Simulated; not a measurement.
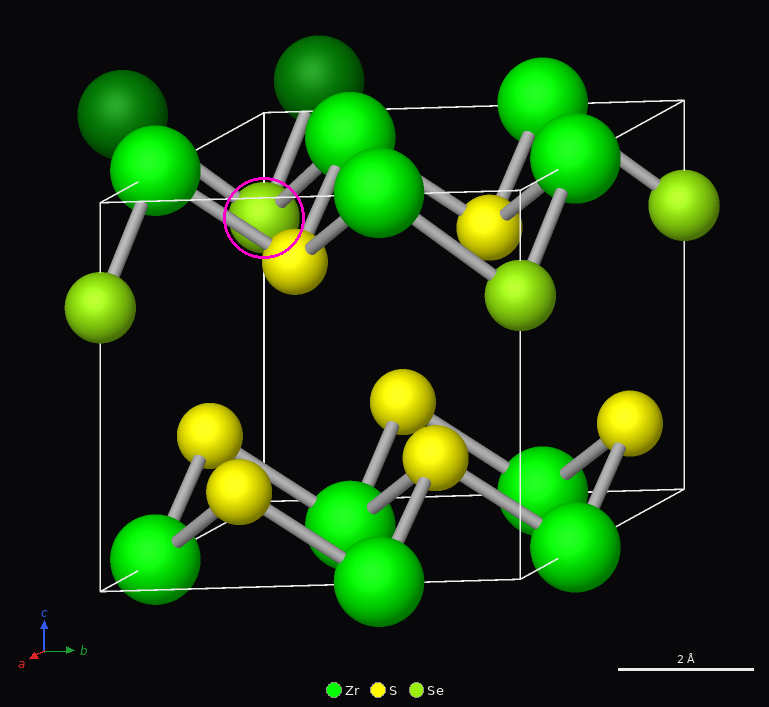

Shown here is a ball-and-stick view of the crystal, taken slightly off an axis. Thin lines show the conventional unit cell, with boundary atoms drawn in all their periodic places. The neighbours of the ringed atom that lie outside the box are added in fainter colours.

The box has a = 6.31 Å, b = 6.31 Å, c = 5.96 Å, α = 90.00°, β = 90.00°, γ = 120.00°.

Q: Which compound is drawn?

A: Zr3SeS5. The cell holds 3 Zr, 1 Se, 5 S, counting shared atoms by their share.

Q: What sits at the ringed site, and what is around it?

A: It is the only selenium atom in the cell, bonded to three Zr in a trigonal pyramidal arrangement at about 2.7 Å.

Q: Which space group does it belong to?

A: P31m (No. 157), with Zr on 3c, S on 3c, Se on 1a and S on 2b.

Q: Describe the environment of the S atoms.

A: Three Zr in a trigonal pyramidal arrangement at about 2.5 Å.

Q: Is the bonded network molecular, chain-like, layered or three-dimensional?

A: The bonds build Zr3SeS5 layers parallel to (001).

Starting structure: a structure listed in the Materials Project, with elements exchanged, so it need not be a known form of the compound. A relaxation with DFT PBEsol, scalar-relativistic, plane waves, PAW gave the geometry drawn.

Run time: the PBEsol cell relaxation behind this (9 atoms in its input) took 84 s (wall time) on 2 threads of virtual AMD Turin (Zen 5), with a peak memory of 0.68 GiB. Command: `dft run input.yaml --threads 2 --pin off --max-ram 5120MiB --backend cpu --events-out ev --progress --plain --runs-dir out`. The host was shared with other jobs. The program was a development build.
